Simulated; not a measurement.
# Field-gradient calculation, with input and output: Sn12TeO23 (part 2 of 2)

Sn12TeO23 (defect cell, 36 atoms in the cell); DFT, PBE, plane waves, PAW, no spin polarisation; cutoff 420 eV, 3×3×2 k-mesh, Fermi–Dirac smearing of 0.01 eV. The structure derives from an entry of the Crystallography Open Database.

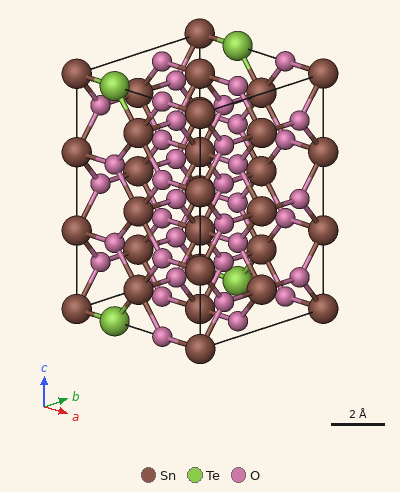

Figure 1. The structure as given in the input (ball-and-stick view of the cell of the calculation, seen at an oblique angle).

## Output, continued
```
  k-point 0: bands = ["-26.8904", "-26.8069", "-26.2093", "-26.0901", "-26.0470", "-11.4798", "-11.1918", "-11.0873", "-10.9453", "-10.6781", "-10.6333", "-10.6237", "-10.5418", "-10.4735", "-10.4415", "-10.3945", "-10.3761", "-10.3507", "-10.3386", "-10.3386", "-10.3328", "-10.3187", "-10.2914", "-10.2553", "-10.2537", "-10.2127", "-10.1612", "-10.0814", "-10.0702", "-10.0630", "-10.0428", "-9.9945", "-9.9845", "-9.8043", "-9.8005", "-9.7754", "-9.6690", "-9.6509", "-9.6201", "-9.6154",
      "-9.5949", "-9.5588", "-9.5412", "-9.5412", "-9.5108", "-9.5094", "-9.5053", "-9.5030", "-9.4990", "-9.4907", "-9.4879", "-9.4772", "-9.4764", "-9.4662", "-9.4645", "-9.4525", "-9.4485", "-9.4466", "-9.4287", "-9.4239", "-9.4185", "-9.3935", "-9.3921", "-9.3917", "-9.3507", "-8.6198", "-7.9017", "-7.8854", "-7.0053", "-6.8804", "-6.8715", "-6.7657", "-6.7621", "-6.7368", "-6.7057", "-6.6954", "-6.6705", "-6.4928", "-5.9066", "-5.8726",
      "-5.7007", "-5.6864", "-5.6342", "-5.6272", "-5.5895", "-5.5355", "-5.5315", "-5.0463", "-2.2155", "1.6551", "1.9713", "2.3633", "2.6119", "2.6870", "2.9417", "3.0649", "4.5638", "4.6716", "4.8226", "5.1664", "5.4784", "5.6246", "5.9372", "5.9575", "6.0707", "6.1666", "6.1684", "6.3132", "6.3701", "6.3978", "6.5585", "6.5651", "6.5696", "6.6558", "6.6633", "7.0937", "7.2733", "7.2779", "7.3076", "7.3251",
      "7.3497", "7.3746", "7.4027", "7.4285", "7.4385", "7.4802", "7.5232", "7.7551", "7.8376", "7.8638", "7.8692", "7.8939", "7.9045", "7.9523", "8.3521", "8.3840", "8.3925", "8.7620", "9.0530", "9.1156", "9.1359", "9.2646", "9.3275", "9.3551", "9.3812", "9.3828", "9.4035", "9.4326", "9.4623", "9.4729", "9.4850", "9.5182", "9.5287", "9.5394", "9.5461", "9.5639", "9.5874", "10.0154", "10.0635", "10.1601",
      "11.1432", "12.0596", "15.1313", "15.2185", "15.2362", "15.2854", "15.4744", "15.4876", "15.5989", "15.7851", "16.2999", "16.3719", "16.8475", "17.3551", "17.3715", "17.8632", "18.0732", "18.4794", "18.7792", "19.0875", "19.2390", "19.4219", "19.4395", "19.6987", "19.7249", "20.0640", "20.2226", "20.3507", "20.4396", "20.4491", "20.7481", "20.7618", "20.8802", "21.2171", "21.2413", "21.2802", "21.3325"]
  k-point 1: bands = ["-26.8903", "-26.8069", "-26.2092", "-26.0901", "-26.0470", "-11.4855", "-11.1916", "-11.0692", "-10.9237", "-10.7288", "-10.6851", "-10.5658", "-10.4837", "-10.4751", "-10.4739", "-10.4738", "-10.4595", "-10.4497", "-10.3823", "-10.3411", "-10.3248", "-10.3004", "-10.2030", "-10.1785", "-10.1441", "-10.0715", "-10.0546", "-10.0486", "-10.0446", "-9.9723", "-9.9614", "-9.9280", "-9.9232", "-9.9224", "-9.8958", "-9.8867", "-9.8476", "-9.7714", "-9.6531", "-9.6407",
      "-9.6179", "-9.5901", "-9.5587", "-9.5465", "-9.5401", "-9.5354", "-9.5190", "-9.5070", "-9.5024", "-9.4911", "-9.4866", "-9.4721", "-9.4667", "-9.4556", "-9.4507", "-9.4506", "-9.4486", "-9.4285", "-9.4093", "-9.4065", "-9.4024", "-9.3921", "-9.3918", "-9.3720", "-9.3635", "-8.5196", "-8.4096", "-7.0040", "-6.9255", "-6.8698", "-6.8013", "-6.7654", "-6.7221", "-6.6727", "-6.6668", "-6.4792", "-6.4624", "-6.4173", "-6.3929", "-6.3351",
      "-6.2981", "-6.2927", "-5.8331", "-5.3115", "-5.2933", "-5.2158", "-5.2007", "-5.1307", "-2.1887", "1.6123", "1.8605", "2.2799", "2.3094", "2.9684", "3.0903", "3.9332", "4.0284", "4.1496", "4.4773", "5.1144", "5.1278", "6.0165", "6.0335", "6.1047", "6.1973", "6.2026", "6.4657", "6.5360", "6.5540", "6.5716", "6.5908", "6.5984", "6.6968", "6.7002", "6.7050", "6.7689", "7.0939", "7.1672", "7.3431", "7.3875",
      "7.3952", "7.3959", "7.4498", "7.5264", "7.5676", "7.6257", "7.6946", "7.7309", "7.8290", "7.8298", "7.9426", "7.9687", "8.0821", "8.1809", "8.1936", "8.2024", "8.3371", "8.4072", "8.6253", "8.6363", "8.6747", "9.0622", "9.1224", "9.3105", "9.3988", "9.4011", "9.4149", "9.4300", "9.4453", "9.4820", "9.5137", "9.5252", "9.5475", "9.5657", "9.6136", "9.6393", "9.8782", "9.8784", "10.1002", "10.1479",
      "11.1352", "13.3456", "13.5555", "15.1693", "15.2040", "15.4680", "15.4907", "15.5276", "15.9656", "16.5452", "16.6537", "16.7604", "17.0300", "17.0965", "17.7415", "17.8015", "18.0824", "18.3330", "18.5419", "18.6710", "18.7793", "19.0030", "19.0314", "19.2791", "19.7449", "20.1156", "20.3087", "20.4256", "20.5920", "20.8618", "20.8634", "20.9387", "21.0478", "21.1977", "21.2092", "21.2524", "21.3040"]
  k-point 2: bands = ["-26.8904", "-26.8069", "-26.2092", "-26.0901", "-26.0470", "-11.4770", "-11.1793", "-11.1004", "-10.9308", "-10.7719", "-10.7142", "-10.6018", "-10.5463", "-10.5000", "-10.4729", "-10.4573", "-10.4050", "-10.3844", "-10.3491", "-10.3456", "-10.3423", "-10.3193", "-10.2916", "-10.2077", "-10.1601", "-10.1177", "-10.0935", "-10.0691", "-10.0461", "-10.0453", "-10.0406", "-9.9742", "-9.8458", "-9.8329", "-9.7129", "-9.6990", "-9.6694", "-9.6508", "-9.6413", "-9.6167",
      "-9.6075", "-9.5594", "-9.5409", "-9.5403", "-9.5223", "-9.5121", "-9.5050", "-9.5011", "-9.4952", "-9.4923", "-9.4836", "-9.4805", "-9.4705", "-9.4662", "-9.4656", "-9.4602", "-9.4504", "-9.4489", "-9.4310", "-9.4153", "-9.4151", "-9.3971", "-9.3942", "-9.3922", "-9.3507", "-8.4360", "-7.8244", "-7.7892", "-7.7649", "-7.2820", "-7.2489", "-6.9908", "-6.7886", "-6.7386", "-6.7023", "-6.6399", "-6.5562", "-6.3290", "-6.3277", "-5.7731",
      "-5.6981", "-5.6267", "-5.5439", "-5.3197", "-5.3023", "-5.2310", "-5.2257", "-5.0976", "-2.1441", "1.8451", "2.3516", "2.6759", "2.7737", "2.8983", "3.0379", "3.4533", "3.6923", "4.1913", "4.4245", "5.0976", "5.1894", "5.1912", "5.7190", "5.7320", "5.7825", "5.8106", "5.9398", "6.1095", "6.1244", "6.2735", "6.3387", "6.3727", "6.4211", "6.4776", "6.5673", "6.6956", "7.0441", "7.2302", "7.2524", "7.2677",
      "7.2788", "7.3491", "7.3928", "7.4597", "7.5273", "7.7196", "7.7390", "7.7842", "8.0284", "8.2472", "8.3489", "8.3560", "8.6397", "8.6439", "8.6569", "8.7604", "8.8649", "8.9992", "9.0105", "9.0832", "9.1263", "9.1449", "9.1716", "9.1858", "9.2533", "9.3015", "9.3379", "9.3946", "9.3985", "9.4182", "9.4403", "9.5295", "9.5358", "9.5414", "9.5836", "9.5984", "9.7056", "9.9708", "10.1712", "10.2436",
      "10.7895", "13.1432", "14.6160", "15.3659", "15.4570", "15.4882", "15.5424", "15.6616", "15.9163", "16.0173", "16.4003", "16.5748", "17.0278", "17.0865", "17.2738", "17.4702", "17.8405", "18.2353", "18.7662", "18.8575", "19.0205", "19.4202", "19.6777", "19.7148", "19.7293", "19.8485", "20.0839", "20.3010", "20.3725", "20.6892", "20.7514", "20.9721", "20.9990", "21.0319", "21.2149", "21.2720", "21.4698"]
  k-point 7: bands = ["-26.8904", "-26.8068", "-26.2092", "-26.0901", "-26.0470", "-11.5281", "-11.2001", "-11.0920", "-10.8605", "-10.8242", "-10.7297", "-10.6290", "-10.5515", "-10.5146", "-10.4768", "-10.4226", "-10.4094", "-10.3838", "-10.3764", "-10.3416", "-10.3246", "-10.2641", "-10.2540", "-10.2057", "-10.1935", "-10.1248", "-10.0721", "-10.0430", "-10.0280", "-10.0061", "-9.8821", "-9.8600", "-9.8535", "-9.8129", "-9.7779", "-9.7604", "-9.7413", "-9.7211", "-9.6233", "-9.6196",
      "-9.6033", "-9.5866", "-9.5597", "-9.5475", "-9.5450", "-9.5310", "-9.5254", "-9.4932", "-9.4905", "-9.4896", "-9.4756", "-9.4739", "-9.4735", "-9.4542", "-9.4539", "-9.4501", "-9.4486", "-9.4264", "-9.4172", "-9.4109", "-9.3990", "-9.3894", "-9.3818", "-9.3661", "-9.3611", "-8.1272", "-8.0419", "-7.5911", "-7.4747", "-7.4518", "-7.4449", "-7.1299", "-7.1122", "-7.0544", "-7.0452", "-7.0407", "-6.9269", "-5.8789", "-5.8582", "-5.7352",
      "-5.6652", "-5.6206", "-5.4763", "-5.2265", "-5.2173", "-5.0830", "-5.0642", "-5.0260", "-2.0428", "2.3088", "2.4536", "3.0151", "3.0157", "3.2379", "3.3070", "3.7314", "3.8999", "3.9451", "4.1118", "4.8841", "4.8896", "4.9750", "5.0728", "5.1726", "5.1938", "5.6246", "5.6546", "5.8883", "5.9502", "6.0137", "6.0470", "6.0511", "6.0982", "6.1265", "6.1488", "6.2041", "6.3046", "7.2915", "7.4721", "7.4970",
      "7.5681", "7.5919", "7.6712", "7.9409", "7.9622", "8.0449", "8.1421", "8.4447", "8.4827", "8.5197", "8.5406", "8.5940", "8.6273", "8.6882", "8.6970", "8.7873", "8.8127", "8.8634", "8.8875", "8.9755", "8.9926", "9.0096", "9.0564", "9.1172", "9.1616", "9.2701", "9.2856", "9.3392", "9.3397", "9.4544", "9.4936", "9.5201", "9.5823", "9.6049", "9.6237", "9.6785", "9.7543", "9.8314", "10.0926", "10.4281",
      "10.8001", "14.4542", "14.7100", "15.4188", "15.5506", "15.6418", "15.7775", "16.1562", "16.3116", "16.3961", "16.5890", "16.7889", "16.8143", "17.4226", "17.8607", "18.0644", "18.2195", "18.2529", "18.3363", "18.3609", "18.4703", "18.5119", "18.8566", "19.1477", "19.6294", "19.6592", "20.0022", "20.1121", "20.2398", "20.3668", "20.6284", "20.8151", "20.8595", "21.1065", "21.2158", "21.3572", "21.3947"]
--- Löwdin populations: 36 sites ---
  site symbol       q [e]
     0     Sn     12.4942
     1     Sn     12.2545
     2     Sn     12.2545
     3     Sn     12.2783
     4     Sn     12.2553
     5     Sn     12.2553
     6     Sn     12.4718
     7     Sn     12.2508
     8     Sn     12.4718
     9     Sn     12.2563
    10     Sn     12.2490
    11     Sn     12.2563
    12     Te     15.5840
    13      O      6.8255
    14      O      6.8255
    15      O      6.8107
    16      O      6.8117
    17      O      6.8117
    18      O      6.8337
    19      O      6.8102
    20      O      6.8337
    21      O      6.8334
    22      O      6.8095
    23      O      6.8334
    24      O      6.8410
    25      O      6.8031
    26      O      6.8031
    27      O      6.8238
    28      O      6.8113
    29      O      6.8113
    30      O      6.8337
    31      O      6.8102
    32      O      6.8337
    33      O      6.8334
    34      O      6.8095
    35      O      6.8334
  spilling = 0.005533 (of n_electrons = 322.000000)
```

## File populations.tsv
```
# site	symbol	l	j	q
# orbitals = lowdin
# n_electrons = 322.000000
# spilling = 0.005533
0	Sn	0_5S	-	0.883976
0	Sn	1_5P	-	1.626202
0	Sn	2_4D	-	9.984034
1	Sn	0_5S	-	0.861226
1	Sn	1_5P	-	1.400303
1	Sn	2_4D	-	9.992923
2	Sn	0_5S	-	0.861226
2	Sn	1_5P	-	1.400303
2	Sn	2_4D	-	9.992923
3	Sn	0_5S	-	0.864524
3	Sn	1_5P	-	1.420871
3	Sn	2_4D	-	9.992916
4	Sn	0_5S	-	0.863129
4	Sn	1_5P	-	1.399206
4	Sn	2_4D	-	9.993001
5	Sn	0_5S	-	0.863129
5	Sn	1_5P	-	1.399206
5	Sn	2_4D	-	9.993001
6	Sn	0_5S	-	0.872961
6	Sn	1_5P	-	1.615567
6	Sn	2_4D	-	9.983280
7	Sn	0_5S	-	0.860495
7	Sn	1_5P	-	1.397389
7	Sn	2_4D	-	9.992940
8	Sn	0_5S	-	0.872961
8	Sn	1_5P	-	1.615567
8	Sn	2_4D	-	9.983280
9	Sn	0_5S	-	0.861419
9	Sn	1_5P	-	1.401922
9	Sn	2_4D	-	9.992953
10	Sn	0_5S	-	0.859845
10	Sn	1_5P	-	1.396232
10	Sn	2_4D	-	9.992880
11	Sn	0_5S	-	0.861419
11	Sn	1_5P	-	1.401922
11	Sn	2_4D	-	9.992953
12	Te	0_5S	-	1.302027
12	Te	1_5P	-	4.309512
12	Te	2_4D	-	9.972492
13	O	0_2S	-	1.719396
13	O	1_2P	-	5.106114
14	O	0_2S	-	1.719396
14	O	1_2P	-	5.106114
15	O	0_2S	-	1.717712
15	O	1_2P	-	5.092939
16	O	0_2S	-	1.718273
16	O	1_2P	-	5.093431
17	O	0_2S	-	1.718273
17	O	1_2P	-	5.093431
18	O	0_2S	-	1.728279
18	O	1_2P	-	5.105388
19	O	0_2S	-	1.717069
19	O	1_2P	-	5.093139
20	O	0_2S	-	1.728279
20	O	1_2P	-	5.105388
21	O	0_2S	-	1.725018
21	O	1_2P	-	5.108381
22	O	0_2S	-	1.717305
22	O	1_2P	-	5.092190
23	O	0_2S	-	1.725018
23	O	1_2P	-	5.108381
24	O	0_2S	-	1.736387
24	O	1_2P	-	5.104586
25	O	0_2S	-	1.715649
25	O	1_2P	-	5.087412
26	O	0_2S	-	1.715649
26	O	1_2P	-	5.087412
27	O	0_2S	-	1.718834
27	O	1_2P	-	5.105010
28	O	0_2S	-	1.717228
28	O	1_2P	-	5.094054
29	O	0_2S	-	1.717228
29	O	1_2P	-	5.094054
30	O	0_2S	-	1.728279
30	O	1_2P	-	5.105388
31	O	0_2S	-	1.717069
31	O	1_2P	-	5.093139
32	O	0_2S	-	1.728279
32	O	1_2P	-	5.105388
33	O	0_2S	-	1.725018
33	O	1_2P	-	5.108381
34	O	0_2S	-	1.717305
34	O	1_2P	-	5.092190
35	O	0_2S	-	1.725018
35	O	1_2P	-	5.108381
```

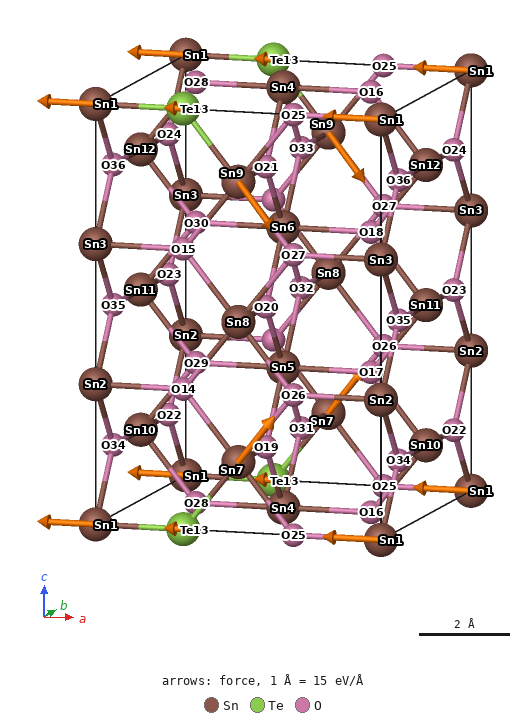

Figure 2. Forces on the atoms as orange arrows (ball-and-stick view of the cell of the calculation, seen slightly off an axis; atoms are numbered from 1 in the order of the input); the smallest are left out. The largest act on Sn7, Sn9 (20.98 eV/Å); Sn1 (20.78 eV/Å); Te13 (7.05 eV/Å). The geometry is not a stationary point of this energy.

## Key numbers

```json
{"quantity": "outcome", "value": "converged"}
{"quantity": "electrons treated", "value": "322"}
{"quantity": "free energy", "value": "−92300.8683 eV"}
{"quantity": "Fermi energy", "value": "11.603 eV"}
{"quantity": "gap on the k-point mesh", "value": "0.92 eV"}
{"quantity": "pressure", "value": "31.86 GPa"}
{"quantity": "field gradient V_zz (10²¹ V/m²)", "value": "Sn −24.86, Sn −5.72, Sn −5.72, Sn −5.98, Sn −6.05, Sn −6.05, Sn −25.28, Sn −5.32 (the first 8 of 36 sites)"}
{"quantity": "largest force (length of the vector)", "value": "20.985 eV/Å"}
{"quantity": "wall time", "value": "1.9 min"}
{"quantity": "peak memory", "value": "1.7 GiB"}
```

## Notes

Settings noted for this run: basis.ecutrho_ratio = 12. Warnings of the run: the field gradients leave out spin–orbit coupling.

Hardware: one thread of Intel Xeon Platinum 8259CL (Skylake/Cascade Lake). The host was shared with other jobs. The program was a development build.
